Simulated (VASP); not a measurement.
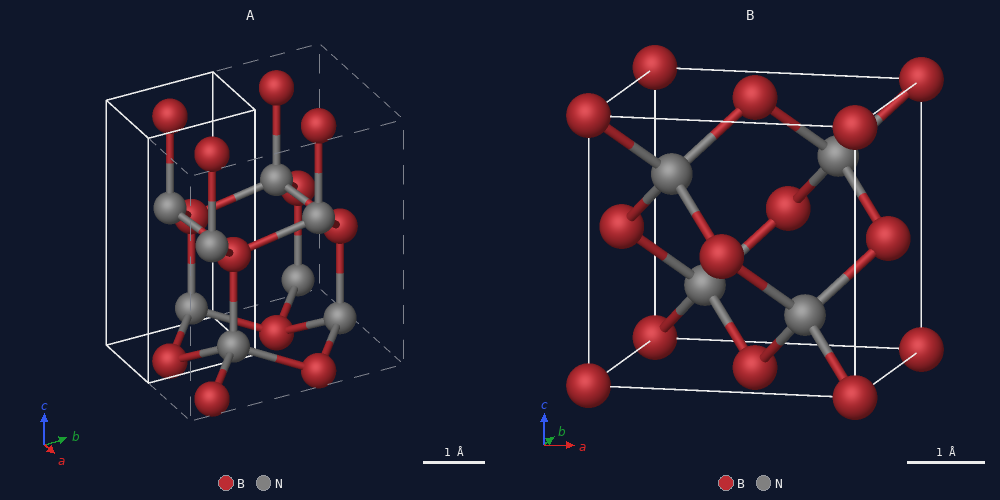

Two structures of BN, each relaxed (cell and atoms) at zero pressure; conventional cells in solid outline, small ones repeated, each panel with its own scale. Alike in all runs: VASP 6.6.1; functional PBEsol; VASP's PAW PBE potentials, release 64 (B_s, N_s); cutoff 480 eV; occupations gaussian, width 0.02 eV; no spin polarisation; no spin-orbit coupling.

Give the type and space group of each panel.

A: wurtzite, P6₃mc; B: zinc blende type, F-43m.

Rank them by energy, lowest first.

B, then A (+17 meV/atom), static energies at zero smearing.

Collect the results in a table.

| panel | space group | E − E(lowest) (meV/atom) | volume (Å³/atom) | gap (eV) |
| --- | --- | --- | --- | --- |
| B | F-43m | 0 | 5.9 | 4.30 |
| A | P6₃mc | 17 | 5.9 | 4.96 |

The starts are database entries or structure types tried for this composition, and the most stable form need not be among them. Approximate functionals can misorder forms that lie within a few tens of meV/atom, as they do the rutile and anatase forms of TiO₂. Gaps are the least found among the computed k-points, which can miss the band edges.

Caveat: semilocal functionals give gaps below the measured ones.

Cost: of two timed runs behind this (PBEsol cell relaxation; inputs of 2 to 4 atoms), the shorter took 7.5 s of wall time and the longer 27 s, on one MPI rank of Intel Xeon 6975P-C (Granite Rapids). Launch command: `mpirun -np 1 vasp_std > vasp.out`. The hosts were shared with other jobs, which can slow a run.
